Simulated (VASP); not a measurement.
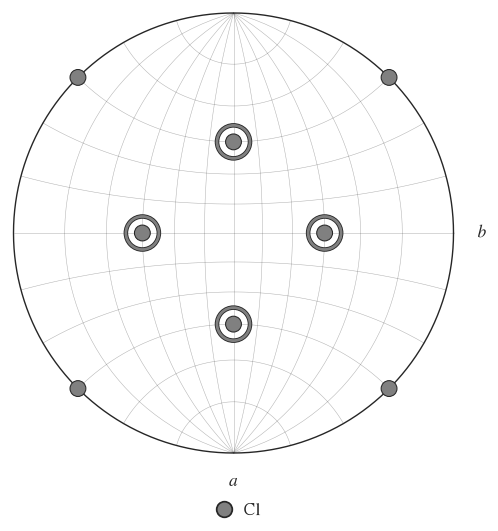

Crystal: CsEuCl3, a cell listed in the Materials Project, as set up for an electronic-structure calculation. Directions from one caesium atom at (0, 0, 0) to its bonded neighbours, in stereographic projection down c (filled: above the plane of the page or in it, open: below). All values are computed from the atomic coordinates in the standard setting (tolerance 0.002 Å).

Neighbours are counted up to 4.22 Å for Cl; other elements are left out.

```
Eu Cs Cl
1.0
     5.63314    0.00000    0.00000
     0.00000    5.63314    0.00000
     0.00000    0.00000    5.63314
Eu Cs Cl
1 1 3
Direct
  0.50000 0.50000 0.50000
  0.00000 0.00000 0.00000
  0.00000 0.50000 0.50000
  0.50000 0.00000 0.50000
  0.50000 0.50000 0.00000
```

**How many neighbours are there, and at what angles?**

12: 12 Cl at 3.98 Å. Angles between bonds: 60° (24×), 90° (12×), 120° (24×), 180° (6×).

**What is the site's symmetry in the crystal?**

Point group m-3m (Oh), order 48: three fourfold axes, four threefold axes, six twofold axes, nine mirror planes, an inversion centre. In Pm-3m, No. 221 this is Wyckoff position 1a.

Timing: the PBE single point behind this (5 atoms in its input) took 2.4 min on one MPI rank of Intel Xeon Platinum 8488C (Sapphire Rapids). Command: `mpirun -np 1 vasp_std > vasp.out`. The host was shared with other jobs.
